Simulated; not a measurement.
# SiC$_{17}$ (cell with a defect): what the fields show

Input file:

```
crystal:
  lattice:
    - [3.6971072155, -2.1345258462, 3.5674262738]
    - [1.0e-10, 4.2690516922, 3.5674262738]
    - [-3.6971072156, -2.1345258461, 3.5674262738]
  atoms:
    - { symbol: Si, position: [0.2222222222, 0.2222222222, 0.5555555556] }
    - { symbol: C, position: [0.8888888889, 0.5555555556, 0.5555555556] }
    - { symbol: C, position: [0.5555555556, 0.2222222222, 0.2222222222] }
    - { symbol: C, position: [0.8888888889, 0.2222222222, 0.8888888889] }
    - { symbol: C, position: [0.2222222222, 0.5555555556, 0.2222222222] }
    - { symbol: C, position: [0.5555555556, 0.8888888889, 0.5555555556] }
    - { symbol: C, position: [0.8888888889, 0.8888888889, 0.2222222222] }
    - { symbol: C, position: [0.5555555556, 0.5555555556, 0.8888888889] }
    - { symbol: C, position: [0.2222222222, 0.8888888889, 0.8888888889] }
    - { symbol: C, position: [0.4444444444, 0.1111111111, 0.4444444444] }
    - { symbol: C, position: [0.1111111111, 0.4444444444, 0.4444444444] }
    - { symbol: C, position: [0.7777777778, 0.1111111111, 0.1111111111] }
    - { symbol: C, position: [0.1111111111, 0.1111111111, 0.7777777778] }
    - { symbol: C, position: [0.4444444444, 0.4444444444, 0.1111111111] }
    - { symbol: C, position: [0.7777777778, 0.7777777778, 0.4444444444] }
    - { symbol: C, position: [0.1111111111, 0.7777777778, 0.1111111111] }
    - { symbol: C, position: [0.7777777778, 0.4444444444, 0.7777777778] }
    - { symbol: C, position: [0.4444444444, 0.7777777778, 0.7777777778] }
basis:
  ecutwfc: 420
  xc_grid: 2
kpoints:
  mp_grid: { grid: [7, 7, 7], shift: [0.0, 0.0, 0.0] }
hamiltonian:
  xc: pbe
  dispersion: d3bj
scf:
  occupations: { method: gaussian, width: 0.1 }
output:
  forces: true
  stress: false
  eigenvalues: true
  write_density: true
  write_potential: true
  elf: true
  volumetric_format: npy
relax:
  adjacent_minimum: "off"
  f_tol: 0.025
  max_steps: 45
```

Command:

```sh
dft run input.yaml --threads 4 --pin off --max-ram 8192MiB --backend cpu --events-out ev --progress --plain --runs-dir out
```

The fields are those of the run's last geometry, not of the input's.

These are results of an electronic-structure code, DFT PBE+D3(BJ), scalar-relativistic, plane waves, PAW, not measurements.

In a PAW calculation such maps are meaningful between the atoms, not at the nuclei.

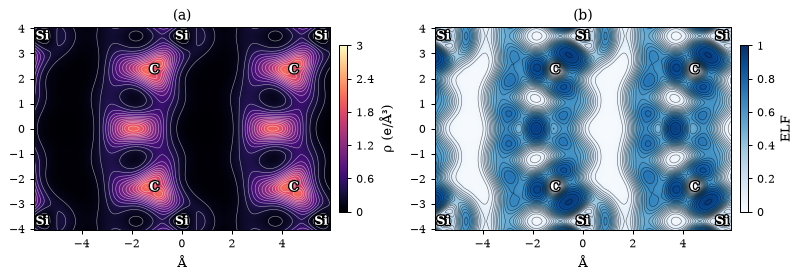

Figure 1. (a) valence charge density (pseudo); (b) electron localisation function on the (110) plane of the calculation cell.

Question: What does the map show?

Answer: The section cuts through Si and C sites.
Atoms just off the plane (C, 0.4 Å away) can leave unmarked features too.
Si–C (1.75 Å): ρ is about 1.1 e/Å³ halfway; the ELF peaks at about 0.95 between the atoms.
Between the atoms the lowest density in this plane is 0.01 e/Å³.

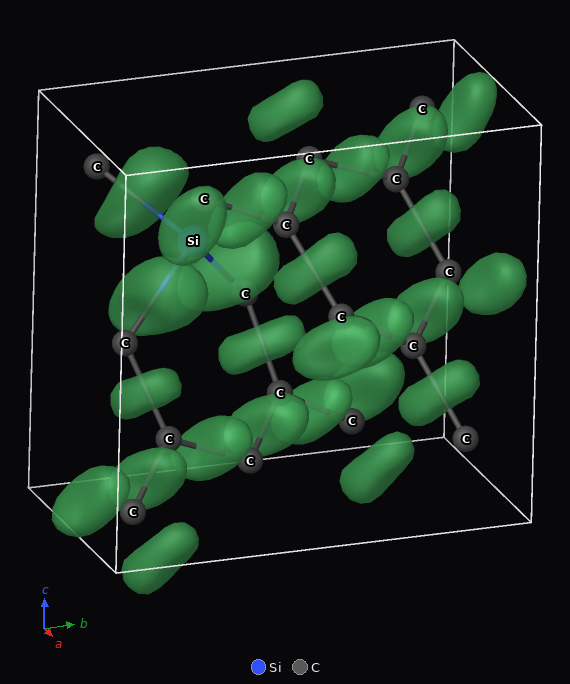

Figure 2. Isosurface of the ELF at 0.8 (green), seen slightly off an axis. Core shells and regions of very low density are left out. Sticks mark near contacts.

Question: Describe the localisation domains.

Answer: At this value the surface marks out 24 regions between bonded C–C atoms and three regions between bonded C–Si atoms, counted in one cell of 18 atoms. Regions shared between cells count once.


C–C (1.40 Å): the ELF peaks at about 0.95 between the atoms.

Question: Metal or insulator at this level of theory?

Answer: It has no gap at the Fermi level in this calculation.

Timing: a run of the PBE+D3(BJ) relaxation behind this (18 atoms in its input) took 2.4 min of wall time on 4 threads of Intel Xeon Platinum 8124M (Skylake/Cascade Lake), with a peak memory of 0.73 GiB. The host was shared with other jobs. The program was a development build.
